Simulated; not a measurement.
## A series of single points on ScTe

System: ScTe (P6₃/mmc, 4 atoms in the cell).
Method: Kohn-Sham DFT of a periodic cell, PBE, built-in PAW, no spin polarisation.

The 6 runs differ only in the geometry, by an even scaling of the cell at fixed fractional positions. The structure derives from an entry of the Crystallography Open Database.

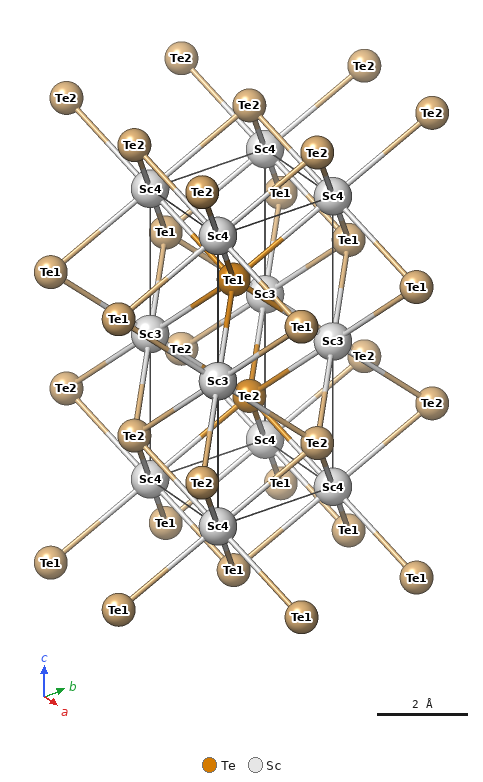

Figure 1. The structure of run 4 (ball-and-stick view of the cell of the calculation, seen slightly off an axis; neighbours outside the cell are drawn fainter; atoms are numbered from 1 in the order of the input).

**Input of run 4**
```yaml
crystal:
  lattice:
    - [4.1492988088, 0.0, 0.0]
    - [-2.0746494044, 3.5933981763, 0.0]
    - [0.0, 0.0, 6.7796039489]
  atoms:
    - { symbol: Te, position: [0.6666666667, 0.3333333333, 0.75] }
    - { symbol: Te, position: [0.3333333333, 0.6666666667, 0.25] }
    - { symbol: Sc, position: [0.0, 0.0, 0.5] }
    - { symbol: Sc, position: [0.0, 0.0, 0.0] }
hamiltonian:
  xc: pbe
  pseudopotentials: { kind: paw }
kpoints:
  mp_grid: { grid: [8, 8, 4] }
scf:
  occupations: { method: fermi_dirac, width: 0.05 }
output:
  forces: true
  stress: true
  eigenvalues: true
```

Command:
```bash
dft run input.yaml --threads 2 --pin off --max-ram 5120MiB --backend cpu --events-out ev --progress --plain --runs-dir out
```

Lattice vectors (Å) and fractional positions of run 4:
```
   4.149299    0.000000    0.000000
  -2.074649    3.593398    0.000000
   0.000000    0.000000    6.779604
Te  0.666667  0.333333  0.750000
Te  0.333333  0.666667  0.250000
Sc  0.000000  0.000000  0.500000
Sc  0.000000  0.000000  0.000000
```

Run 3 differs from it as follows:
```diff
-    - [4.1492988088, 0.0, 0.0]
-    - [-2.0746494044, 3.5933981763, 0.0]
-    - [0.0, 0.0, 6.7796039489]
+    - [4.122, 0.0, 0.0]
+    - [-2.061, 3.5697567144, 0.0]
+    - [0.0, 0.0, 6.735]
```

**Results, with one run withheld**

| run | volume per atom (Å³) | free energy per atom, from the lowest run given (meV) | pressure (GPa) |
| --- | --- | --- | --- |
| 1 | 23.289 | 59.83 | 8.28 |
| 2 | 24.280 | 20.63 | 4.52 |
| 3 | 24.776 | ? | ? |
| 4 | 25.271 | 2.46 | 1.46 |
| 5 | 25.767 | 0.00 | 0.15 |
| 6 | 26.262 | 1.38 | −1.03 |

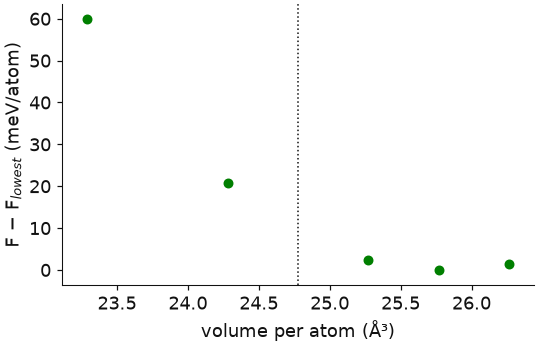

Figure 2. Free energy per atom of the runs given; the dotted line marks run 3.

Estimate the energy of run 3 from the others.

A cubic polynomial in V^(−2/3) (the Birch–Murnaghan form), fitted to the 5 runs given, misses them by under 0.01 meV per atom. With x = V^(−2/3) − 0.11716 Å⁻², it reads F = 6.5083 + 4830.4 x + 8.9581e+05 x² + 1.3667e+06 x³ (meV per atom). At run 3 it gives 9.17 meV per atom, and the run itself gives 9.18. The slope of the fit gives a pressure −dF/dV of 2.91 GPa there, and the run prints 2.91 GPa. The fit has its minimum at 25.828 Å³ per atom, where V d²F/dV² gives 63.9 GPa. Cell shape and fractional positions are held, so this is the stiffness under even scaling; the relaxed bulk modulus wasn't computed.

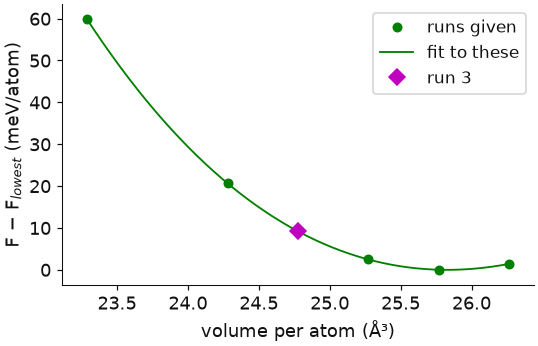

Figure 3. The fit and the withheld run.

**Output, shortened to warnings, some set-up lines, iterations and results (run 3)**
```
Basis set: ecut = 420 eV, 1943 PW (Γ), exchange–correlation on 60×60×96 points (8 copies of the dense FFT grid, shifted against one another)
Symmetry: 24 space group operations
k-points: 30 of 256
Initial density: superposition of atomic densities (neutral atoms: chi_scale 0, normalization atom), corrected by the library's trained network
[...]
SCF iter   1: F=—  HF=-18236.212322 eV  |F-HF|=—  |Δ(HF+E_count)|=         —  Δρ=1.94e-3  dr2=3.47e-3  ethr=1.77e-3  ⟨swp⟩=6.1  Hψ=4218  notcnv=0
SCF iter   2: F=—  HF=-18236.210902 eV  |F-HF|=—  |Δ(HF+E_count)|=   1.42e-3  Δρ=1.10e-3  dr2=1.33e-3  ethr=6.43e-6  ⟨swp⟩=2.1  Hψ=1923  notcnv=0
SCF iter   3: F=—  HF=-18236.210919 eV  |F-HF|=—  |Δ(HF+E_count)|=   1.72e-5  Δρ=2.83e-4  dr2=6.10e-5  ethr=2.46e-6  ⟨swp⟩=2.0  Hψ=1743  notcnv=0
SCF iter   4: F=—  HF=-18236.210870 eV  |F-HF|=—  |Δ(HF+E_count)|=   4.84e-5  Δρ=1.39e-4  dr2=2.09e-5  ethr=1.13e-7  ⟨swp⟩=2.0  Hψ=1581  notcnv=0
SCF iter   5: F=—  HF=-18236.210825 eV  |F-HF|=—  |Δ(HF+E_count)|=   4.51e-5  Δρ=4.36e-5  dr2=2.34e-6  ethr=3.87e-8  ⟨swp⟩=2.0  Hψ=1726  notcnv=0
SCF iter   6: F=—  HF=-18236.210825 eV  |F-HF|=—  |Δ(HF+E_count)|=   4.48e-7  Δρ=1.13e-5  dr2=1.84e-7  ethr=4.33e-9  ⟨swp⟩=2.0  Hψ=1750  notcnv=0
SCF iter   7: F=-18236.210825 eV  HF=-18236.210825 eV  |F-HF|=1.06e-8  |Δ(HF+E_count)|=   5.43e-8  Δρ=4.07e-6  dr2=1.86e-8  ethr=1.85e-10  ⟨swp⟩=5.7  Hψ=3852  notcnv=0
SCF 1 converged in 7 iterations: F = -18236.210825 eV  dr2 = 1.86e-8
SCF converged after 7 iterations
Free energy (F): -18236.210825 eV
Harris-Foulkes:  -18236.210825 eV  (|F-HF|=1.06e-8)
Internal energy: -18236.192158 eV  (E = F + TS)
E sigma→0 (E₀):  -18236.201491 eV
Entropy (-TS):   -0.018667 eV (-4.667 meV/atom)
Fermi energy:    12.169504 eV
--- Per-component energies (eV) ---
  E_band       = -745.003757
  E_kinetic    = 890.890420
  E_local      = -3838.046141  (includes V_loc(G=0)·N_el)
  E_nonlocal   = -452.000702
  E_hartree    = 2061.453283
  E_xc         = -461.174032
  E_vxc        = -472.147826  (∫ρ·V_xc dr)
  E_paw        = -11238.511927  (= ΣΔE_a)
  E_vpaw       = -996.603513  (= ΣTr[D̂ρ^β])
  E_aug_tail   = -0.000331  (compensation charges beyond the density's cutoff)
  E_ewald      = -5198.802728
  E_smearing   = -0.018667  (= −TS)
  E_closure    = 0.000000  (closes the sum)
  Σ components = -18236.210825   (vs F -18236.210825, Δ=0.00e0)
--- Forces (eV/Å), atoms counted from 1 ---
  atom   1  Te    -0.00000000     0.00000000     0.00000000
  atom   2  Te    -0.00000000    -0.00000000     0.00000000
  atom   3  Sc     0.00000000     0.00000000    -0.00000000
  atom   4  Sc     0.00000000     0.00000000     0.00000000
  max |Σ_I F_I| component: 1.39e-17 eV/Å
--- Stress (GPa, compression-positive) ---
        2.351097       0.000000       0.000000
        0.000000       2.351097       0.000000
        0.000000       0.000000       4.032497
  P = ⅓ Tr σ = 2.9116 GPa (29.116 kbar)
```

Time and hardware: 6 timed runs behind this (PBE single point; inputs of 4 atoms) took 2.6 to 3.2 s of wall time each (median 2.9 s), on 2 threads of Arm Neoverse V2. The hosts were shared, and the program was a development build.
